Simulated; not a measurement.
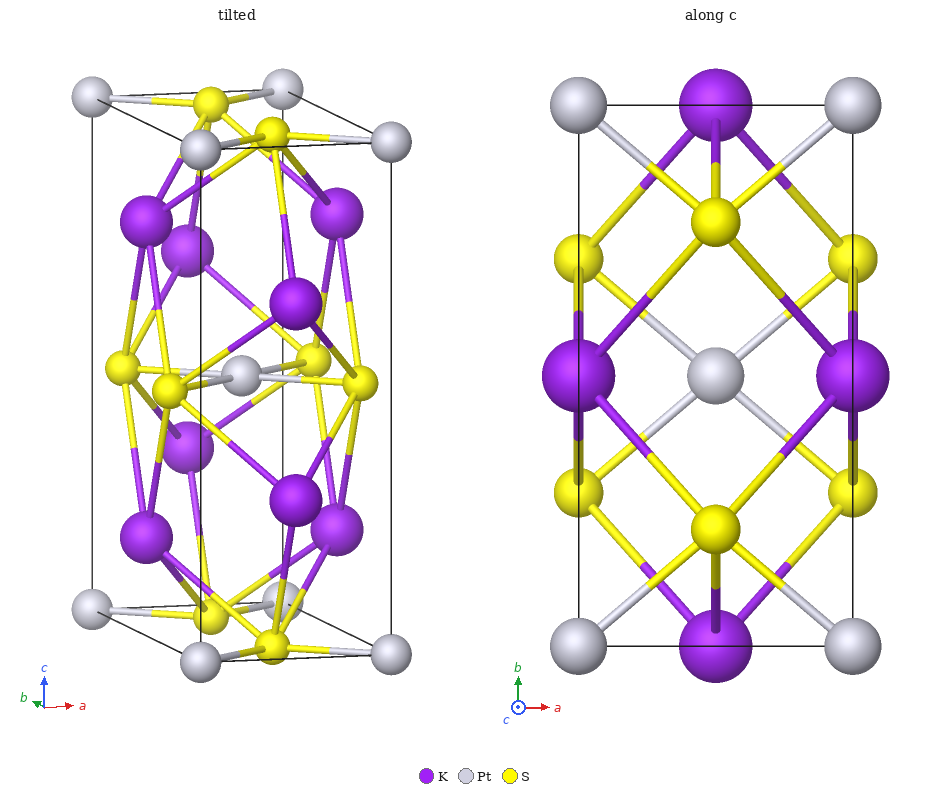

Drawn in the ball-and-stick manner and seen slightly off an axis and along the c axis. The frame is the conventional unit cell; atoms at its boundary are shown with their periodic copies. Cell: a = 3.62 Å, b = 7.15 Å, c = 9.46 Å, α = 90.00°, β = 90.00°, γ = 90.00°.

Where the cell comes from: a structure as deposited in the Crystallography Open Database, scaled to 102.9 % of the listed volume. No relaxation was applied. It was run through an electronic-structure code as a DFT input.

**What structure is drawn here?**

It has the composition K2PtS2. The symmetry is that of Immm (No. 71), on a body-centred orthorhombic lattice. With Z = 2, the cell contains 4 K, 2 Pt, 4 S. About every K there are six S at about 3.3 Å. About every Pt there are four S in a distorted square planar arrangement at about 2.4 Å. The S atoms are each bonded to six K and two Pt (about 3.3 Å to K, 2.4 Å to Pt). With all bonds counted the structure is a three-dimensional framework. Leaving out the bonds to K, what remains is PtS2 chains along [100].

Theory: DFT, PAW plane waves, PBE0. Numerical settings: a kinetic-energy cutoff of 420 eV, k-points about 0.49 Å⁻¹ apart, Gaussian smearing of 0.029 eV, no spin polarisation.

**What does the calculation say: metal or gapped?**

An insulator at this level, with a gap of 3.11 eV on the k-mesh.

**State the Bader charges by element.**

K +0.81 e; Pt +0.08 e; S -0.85 e.

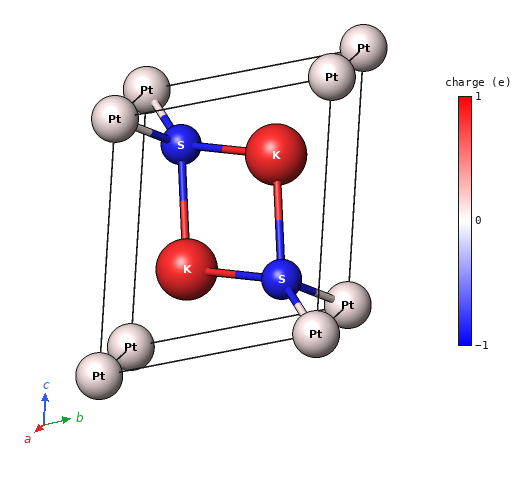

The atoms coloured by those charges. The run's cell of 5 atoms is drawn, so axes and origin can differ from the first picture.

**Has the structure come to rest?**

No. The largest force is 0.24 eV/Å, on S. The pressure is -0.7 GPa, so the cell would contract.

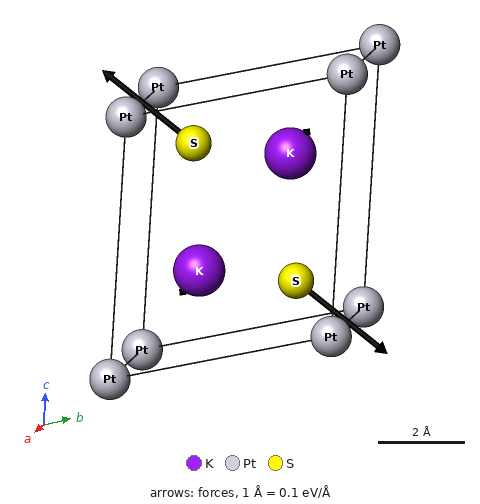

The forces as arrows. The run's cell of 5 atoms is drawn, so axes and origin can differ from the first picture.

Time and hardware: the run behind this (5 atoms in its input) took 80 s (wall time) on 2 threads (processor not recorded). The program was a development build.
